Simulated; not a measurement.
Given this structure:

```cif
data_structure
_symmetry_space_group_name_H-M 'P 1'
_symmetry_Int_Tables_number 1
_cell_length_a 2.5640
_cell_length_b 2.5640
_cell_length_c 18.5608
_cell_angle_alpha 90.000
_cell_angle_beta 90.000
_cell_angle_gamma 60.000
_cell_volume 105.67
loop_
_atom_site_label
_atom_site_type_symbol
_atom_site_fract_x
_atom_site_fract_y
_atom_site_fract_z
_atom_site_occupancy
B1 B 0.66667 0.66667 0.20393 1
B2 B 0.00000 0.00000 0.76788 1
B3 B 0.33333 0.33333 0.31672 1
B4 B 0.66667 0.66667 0.54230 1
B5 B 0.00000 0.00000 0.42951 1
B6 B 0.33333 0.33333 0.65509 1
N1 N 0.66667 0.66667 0.45770 1
N2 N 0.00000 0.00000 0.34491 1
N3 N 0.33333 0.33333 0.57049 1
N4 N 0.66667 0.66667 0.79607 1
N5 N 0.00000 0.00000 0.68328 1
N6 N 0.33333 0.33333 0.23212 1
```

Before looking at a picture, describe the arrangement of atoms.

Answer. The formula is BN. It has 12 atoms to the cell (6 B, 6 N). Coordination numbers (contacts within bonding distance): B 3 to 4 (mean 3.8) and N 3 to 4 (mean 3.8). The contacts within bonding distance build BN layers parallel to (001).

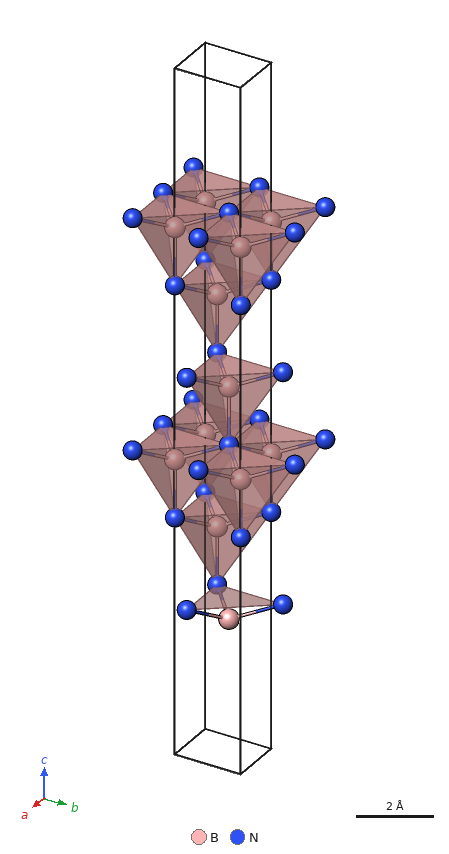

Polyhedral drawing of the structure, looking slightly off an axis. The simulation cell is outlined; an atom on or near a face, edge or corner is repeated at each equivalent position. A few atoms beyond the faces are included.

The initial geometry was a structure listed in the Materials Project. The crystal was then opened or pressed together across a cut. It was run through an electronic-structure code as a DFT input.

At this level of theory the run's own cell isn't at rest (stretched, at -11 GPa and forces up to 3.3 eV/Å), so its distances can differ from those at equilibrium, the more so the softer the solid.

Timing: the LDA single point behind this (12 atoms in its input) took 6.5 s on 2 threads of Intel Xeon 6975P-C (Granite Rapids), with a peak memory of 0.38 GiB. Launch command: `dft run input.yaml --threads 2 --pin off --max-ram 5120MiB --backend cpu --events-out ev --progress --plain --runs-dir out`. The host was shared, so the time is rough. The program was a development build.
